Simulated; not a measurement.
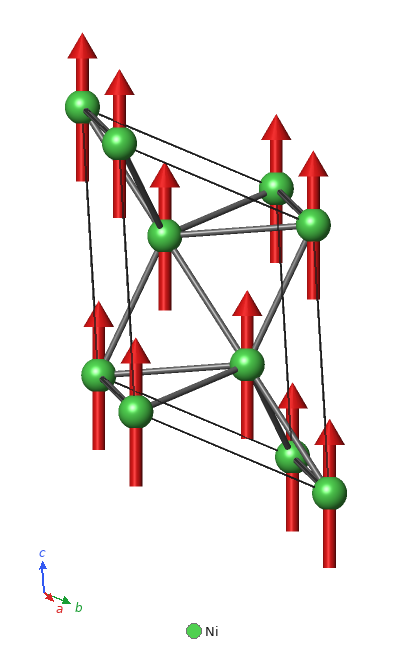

Ball-and-stick drawing of the structure, looking slightly off an axis. The lines enclose the cell (the run's own, in a reduced setting); boundary atoms appear with their images. Arrows are the site magnetic moments above 0.25 μB; longer means larger, and red and blue are up and down (without spin-orbit coupling the axis itself is arbitrary).

This is the state reached for Ni. Results below were computed with an electronic-structure code, DFT LDA, scalar-relativistic, plane waves, PAW; the settings were plane waves to 420 eV, k-points about 0.23 Å⁻¹ apart, Gaussian smearing of 0.1 eV, collinear spins.

Question: Classify the order and state the moments.

Answer: Ferromagnetic (within this cell). Site moments: 3 Ni +0.6 μB. The net spin moment of the whole cell is 1.6 μB.

The structure was taken from a structure based on an entry of the Materials Project. It was relaxed with the program, DFT LDA, scalar-relativistic, plane waves, PAW under a constraint or pressure on the cell, so some stress remains.

At this level of theory the cell isn't at rest (compressed, at 27 GPa), so its distances can differ from those at equilibrium, the more so the softer the solid, and its magnetic state may change on relaxation.

Timing: the LDA cell relaxation behind this (3 atoms in its input) took 88 s (wall time) on 4 threads of Intel Xeon at 2.7 GHz, with a peak memory of 0.84 GiB. Launch command: `dft run input.yaml --threads 4 --pin off --max-ram 8192MiB --backend cpu --events-out ev --progress --plain --runs-dir out`. The host was shared, and the program was a development build.
